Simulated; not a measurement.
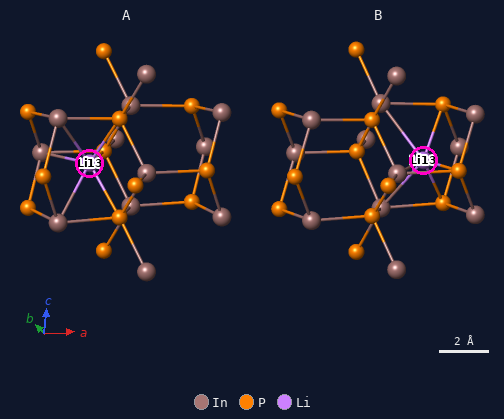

The two relaxed end points of a path for a defect cell of composition LiIn6P6 (cell charge +1) (13 atoms in the cell). The picture is a ball-and-stick view of the atoms within 5.3 Å of the middle of the path, seen slightly off an axis. The moving atom is ringed, with any periodic copies. Bonds to atoms that aren't drawn are left out.

Theory: DFT PBEsol, scalar-relativistic, plane waves, PAW.

The input:
```yaml
crystal:
  lattice:
    - [0.0, 0.0, 6.8109863062]
    - [-6.2230282135, -3.5928670142, 0.0]
    - [6.2230282134, -3.5928670143, 0.0]
  atoms:
    - { symbol: In, position: [0.505450144, 0.3372158385, 0.337219362] }
    - { symbol: In, position: [0.5054056451, 1.0000208361, 0.6628438786] }
    - { symbol: In, position: [0.5054159008, 0.662837445, 2.45021e-05] }
    - { symbol: In, position: [-0.004493742, 0.3504018106, 0.9999594103] }
    - { symbol: In, position: [-0.0044903411, 0.9999666045, 0.3504036463] }
    - { symbol: In, position: [-0.0045026947, 0.6495571614, 0.6495497529] }
    - { symbol: P, position: [0.8766829862, 0.3217707108, 0.3217670365] }
    - { symbol: P, position: [0.8766321037, 0.9999791639, 0.6781688293] }
    - { symbol: P, position: [0.87664415, 0.678174277, -2.45021e-05] }
    - { symbol: P, position: [0.3729172807, 0.3310457748, 1.0000435529] }
    - { symbol: P, position: [0.3729210042, 1.0000352665, 0.3310408719] }
    - { symbol: P, position: [0.3728962165, 0.6689901626, 0.6689986538] }
    - { symbol: Li, position: [0.2212305627, -1.35684e-05, -2.0947e-05] }
total_charge: 1
basis:
  ecutwfc: 420
  xc_grid: 2
kpoints:
  mp_grid: { grid: [2, 2, 2], shift: [0.0, 0.0, 0.0] }
hamiltonian:
  xc: pbesol
scf:
  occupations: { method: gaussian, width: 0.02 }
output:
  forces: true
neb:
  images: 3
  f_tol: 0.05
  max_iterations: 70
  order_check: false
  final_atoms:
    - { symbol: In, position: [0.495506258, 0.3504424003, 0.3504018106] }
    - { symbol: In, position: [0.4954973053, 1.0000074085, 0.6495571614] }
    - { symbol: In, position: [0.4955096589, 0.6495629581, -3.33955e-05] }
    - { symbol: In, position: [0.0054056451, 0.3371769575, 1.0000208361] }
    - { symbol: In, position: [0.005450144, 0.9999964765, 0.3372158385] }
    - { symbol: In, position: [0.0054159008, 0.6628129429, 0.662837445] }
    - { symbol: P, position: [0.8729172807, 0.3310022219, 0.3310457748] }
    - { symbol: P, position: [0.8728962165, 0.9999915088, 0.6689901626] }
    - { symbol: P, position: [0.8729210042, 0.6689943946, 3.52665e-05] }
    - { symbol: P, position: [0.3766321037, 0.3218103346, 0.9999791639] }
    - { symbol: P, position: [0.3766829862, 1.0000036743, 0.3217707108] }
    - { symbol: P, position: [0.37664415, 0.6781987791, 0.678174277] }
    - { symbol: Li, position: [0.7212305627, 7.3786e-06, -1.35684e-05] }
```

Command:
```bash
dft run input.yaml --threads 4 --pin off --max-ram 8192MiB --backend cpu --events-out ev --progress --plain --runs-dir out
```

**What barrier does the band find between them, and by what path?**

The barrier is about 0.51 eV in both directions, with image 2 at the top; the ends have the same energy. The Li atom travels furthest, 3.41 Å from end to end, along +a, on a straight line. At the highest image its nearest neighbour (P) is 2.37 Å away, against 2.59 Å at the start, and the surrounding atoms stand up to 0.13 Å off the mean of their end positions. The band converged in 4 iterations. The largest component of the band force went from 1.1 to 0.016 eV/Å. The climbing image converged on the top of the path. Its curvatures weren't checked.

Energies of the converged images:

```tsv
image	path (Å)	E (eV)
0	0.00	0.000
1	0.78	0.235
2	1.57	0.514
3	2.47	0.223
4	3.38	0.000
```

The geometry at the top of the path:

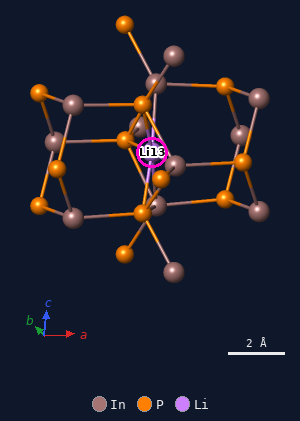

Limits of the set-up: the periodic images lie only 6.8 Å apart, so the values are limited by the cell's size; the cell is charged, on a uniform background, and energies carry no finite-size correction.

Cost: a run of the PBEsol path search behind this (13 atoms in its input) took 35 s of wall time on 4 threads of Intel Xeon at 2.6 GHz (Ice Lake), with a peak memory of 1.2 GiB. The host was shared, and the program was a development build.
